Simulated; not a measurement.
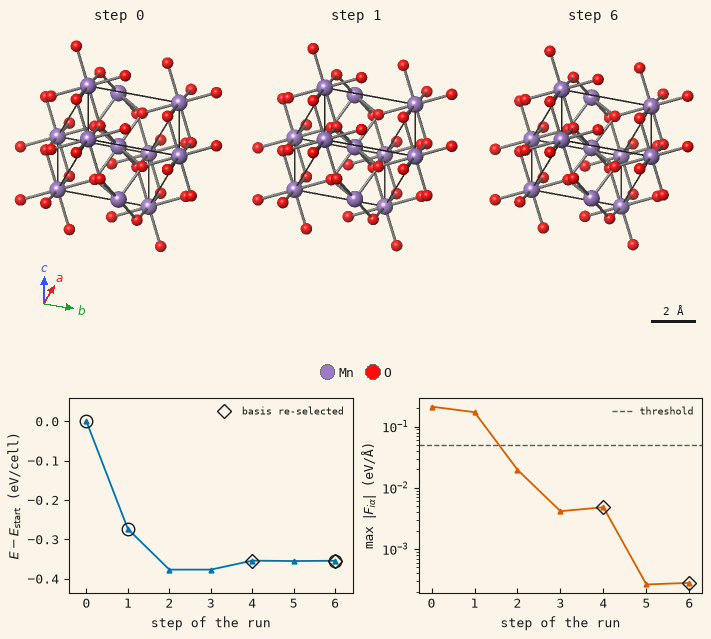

Frames of a relaxation of a crystal of MnO2 (a generated structure, set up in P4_2/mnm) (coarse preliminary run), marked on the history of the run. A ball-and-stick model of the cell of the calculation, seen from a free direction.

Case: Hf → Mn on all its sites, cell and atoms relaxed.

These are results of DFT LDA, scalar-relativistic, plane waves, PAW, not measurements.

Input file:
```yaml
crystal:
  lattice:
    - [4.4243133602, 0.0, 0.0]
    - [0.0, 4.4243133602, 0.0]
    - [0.0, 0.0, 2.9432776853]
  atoms:
    - { symbol: Mn, position: [0.0, 0.0, 0.0], spin: 2.64 }
    - { symbol: Mn, position: [0.5, 0.5, 0.5], spin: 2.64 }
    - { symbol: O, position: [0.195107573, 0.804892427, 0.5] }
    - { symbol: O, position: [0.304892427, 0.304892427, 0.0] }
    - { symbol: O, position: [0.695107573, 0.695107573, 0.0] }
    - { symbol: O, position: [0.804892427, 0.195107573, 0.5] }
basis:
  ecutwfc: 420
kpoints:
  mp_grid: { grid: [4, 4, 6] }
hamiltonian:
  xc: lda
scf:
  occupations: { method: gaussian, width: 0.1 }
output:
  forces: true
  stress: true
  eigenvalues: true
  populations: true
magnetization:
  spin_polarized: true
relax:
  adjacent_minimum: "off"
  f_tol: 0.05
  max_steps: 60
  cell: { stress_tol: 0.5 }
```

Command:
```bash
dft run input.yaml --threads 1 --pin off --max-ram 2560MiB --backend cpu --events-out ev --progress --plain --runs-dir out
```

### Describe the path.

The energy falls by 0.354 eV per cell of the calculation in 4 accepted moves (6 points after the start). The largest force component goes from 0.21 to 0.00028 eV/Å. Pressure: −19.17 GPa at the start and 0.03 GPa at the end. The SCF was repeated twice at an unchanged geometry on a basis and grid sized afresh for the cell, which shifted the energy by 22.8 meV per cell of the calculation at most. The largest moves relative to the cell, 0.007 Å, are those of O3, O4, O5 and O6. O4 goes along [−1 −1 0]. Mn stays in place. The drawn cell changes as follows: a = b 4.424 → 4.352 Å (−1.6 %), c 2.943 → 2.789 Å (−5.3 %); the volume changes by −8.3 %. Among the contacts that change: Mn1–O3 1.912 → 1.845 Å, Mn1–O4 1.908 → 1.869 Å. Among the angles between lasting bonds that change: O4–Mn2–O5 79.4° → 81.8°, O4–Mn2–O4 100.6° → 98.2°, Mn1–O6–Mn1 100.6° → 98.2°. The space group stays P4_2/mnm (No. 136). The run may lie on a higher electronic state than the lowest, so the end point isn't shown to be the ground-state structure. Energy changes below include the shifts from bases selected anew. From step 0 to 1: volume −4.3 %, energy −0.273 eV per cell of the calculation. From step 1 to 6: volume −4.2 %, energy −80.8 meV per cell of the calculation.

| step | E − E(0), meV/atom | largest force component, eV/Å | pressure, GPa | volume, Å³/atom | note |
| --- | --- | --- | --- | --- | --- |
| 0 | 0.00 | 0.2117 | -19.17 | 9.602 |  |
| 1 | -45.58 | 0.1720 | -10.18 | 9.188 |  |
| 2 | -62.79 | 0.0197 | 1.96 | 8.753 |  |
| 3 | -62.79 | 0.0041 | 0.36 | 8.820 |  |
| 4 | -59.00 | 0.0048 | -0.39 | 8.820 | same geometry, new basis |
| 5 | -59.15 | 0.0003 | 0.04 | 8.804 |  |
| 6 | -59.04 | 0.0003 | 0.03 | 8.804 | same geometry, new basis |

Run time: the LDA cell relaxation behind this (6 atoms in its input) took 65 s (wall time) on one thread of virtual AMD Turin (Zen 5), with a peak memory of 0.43 GiB. The host was shared, so the time is rough. The program was a development build.
